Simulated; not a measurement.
## Cu3Pd2: an electron-density study

Space group P4/mmm; the calculation finds a residual pressure of about −9 GPa at this fixed cell. The cell comes from a database of computed structures, not from a measurement.

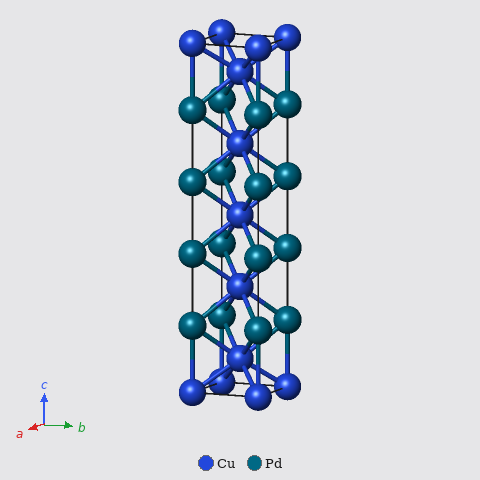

The conventional cell.

The calculation's input:

```
crystal:
  lattice:
    - [2.9725775, 0.0, 0.0]
    - [0.0, 2.9725775, 0.0]
    - [0.0, 0.0, 14.5961248]
  atoms:
    - { symbol: Cu, position: [0.5, 0.5, 0.08894565] }
    - { symbol: Cu, position: [0.5, 0.5, 0.29537102] }
    - { symbol: Cu, position: [0.5, 0.5, 0.5] }
    - { symbol: Cu, position: [0.5, 0.5, 0.70462898] }
    - { symbol: Cu, position: [0.5, 0.5, 0.91105435] }
    - { symbol: Cu, position: [0.0, 0.0, 0.0] }
    - { symbol: Pd, position: [0.0, 0.0, 0.19125162] }
    - { symbol: Pd, position: [0.0, 0.0, 0.39725013] }
    - { symbol: Pd, position: [0.0, 0.0, 0.60274987] }
    - { symbol: Pd, position: [0.0, 0.0, 0.80874838] }
basis:
  ecutwfc: 500
  fft_grid_basis: typed
kpoints:
  mp_grid: { grid: [12, 12, 4] }
hamiltonian:
  xc: lda
  pseudopotentials: { kind: paw }
scf:
  occupations: { method: gaussian, width: 0.05 }
output:
  forces: true
  stress: true
  eigenvalues: true
  bader: true
  write_density: true
  volumetric_format: npy
  elf: true
```

Run with:

```sh
dft run input.yaml --threads 2 --pin off --max-ram 4096MiB --backend cpu --events-out ev --progress --plain --runs-dir out
```

The picture shows the conventional cell (a = 2.97 Å, b = 2.97 Å, c = 14.60 Å, α = 90.00°, β = 90.00°, γ = 90.00°).

The calculation used DFT LDA, scalar-relativistic, plane waves, PAW.

Core electrons are frozen (PAW), so the maps are meaningful between the atoms, not at the nuclei.

### 1. Bonding charge

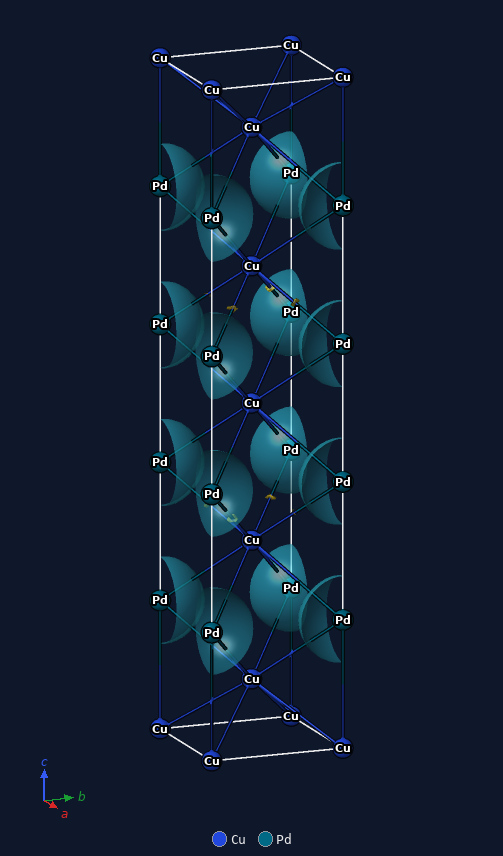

Bonding charge density, ρ(crystal) − Σ ρ(neutral atoms): yellow surfaces at +0.05 and cyan ones at −0.05 e/Å³, in the conventional cell seen slightly off an axis (the regions close to the nuclei are left out). Cores are masked to 0.9 Å (Cu) and 0.9 Å (Pd).

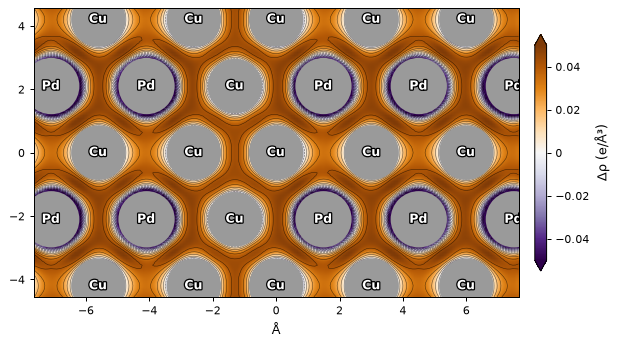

Second picture: a map on the (110) plane of the conventional cell, with grey discs over the atomic cores.

> What does the deformation density say about the bonding?

Cu–Cu (2.47 Å): Δρ is +0.04 e/Å³ at the midpoint. Cu–Pd (2.57 Å): Δρ is +0.05 e/Å³ at the midpoint. Pd–Pd (2.97 Å): Δρ is +0.05 e/Å³ at the midpoint. Over the whole cell, outside the masked cores, the largest gain, 0.05 e/Å³, lies 1.2 Å from a copper nucleus and 1.4 Å from a palladium one, and the largest loss lies at the edge of the masked core of Pd. In all about 0.32 e an atom is rearranged against the free atoms. Bader charges: Cu +0.07 to +0.21 and Pd −0.23 e. Among metals such charges hang on how the charge between the atoms is shared out.

### 2. Change of volume

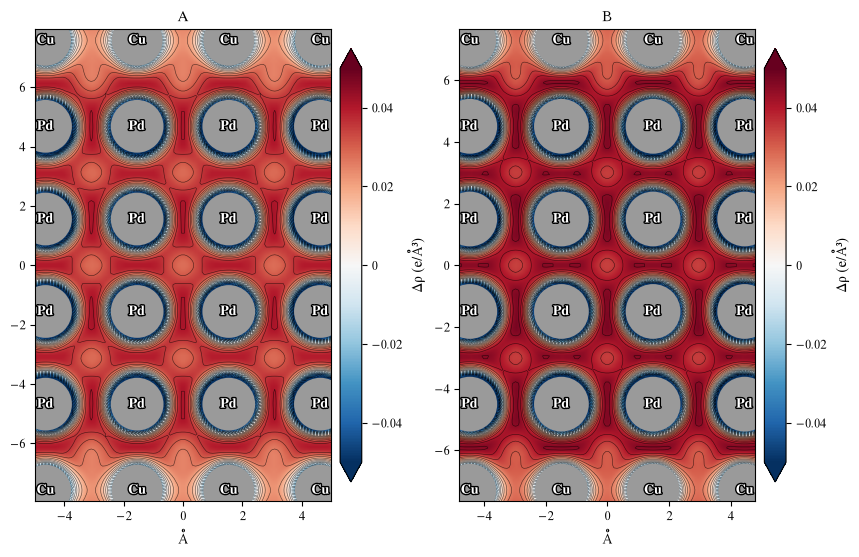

Cu3Pd2: deformation density on the (100) plane of the conventional cell at two volumes, with the same fractional coordinates and one colour scale. Grey discs cover the cores.

> Which panel is the larger cell, by how much, and what changes?

A is the larger cell: A has 112 % of the volume of B.
From B to A, Pd–Pd goes from 2.97 to 3.09 Å, and Δρ at its midpoint from +0.05 to +0.04 e/Å³.
The pressure is −9 GPa in B and −22 GPa in A.
The rearranged charge is 0.32 e an atom in B and 0.31 e in A.

### 3. Moving an atom

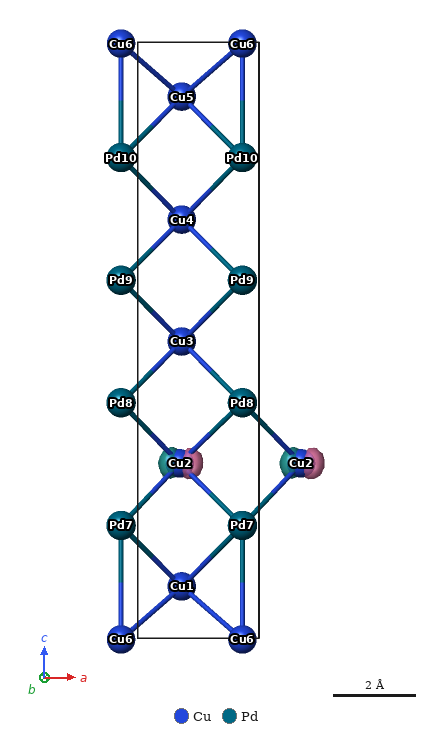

Cu3Pd2: one atom of the 10-atom cell (and its periodic copies) was moved a little. Density after less density before, teal at +2 and pink at −2 e/Å³, seen along the b axis; cell a = 2.97 Å, b = 2.97 Å, c = 14.60 Å, α = 90.00°, β = 90.00°, γ = 90.00°. The lobes lie largely inside the PAW sphere, where the density is a smoothed one.

> Find the displaced atom and its direction.

Cu2 moved towards the teal lobe, to the left in the picture. In the run the shift was 0.05 Å roughly along [−1 0 0] in the axes of the cell drawn.

> How much does the computed force on the atom change?

The force on it changes by 0.33 eV/Å along the move, against it: a stiffness of about 6.6 eV/Å² for this sublattice shift.

### 4. Putting it together

The two pressures give a mean stiffness −ΔP/Δln V of about 111 GPa over this range, with the atoms held at their fractional positions.

Time and hardware: 3 timed runs behind this (inputs of 10 atoms) needed 2.6 to 11 min of wall time each, on 2 threads of Arm Neoverse N1. The hosts were shared with other jobs. The program was a development build.
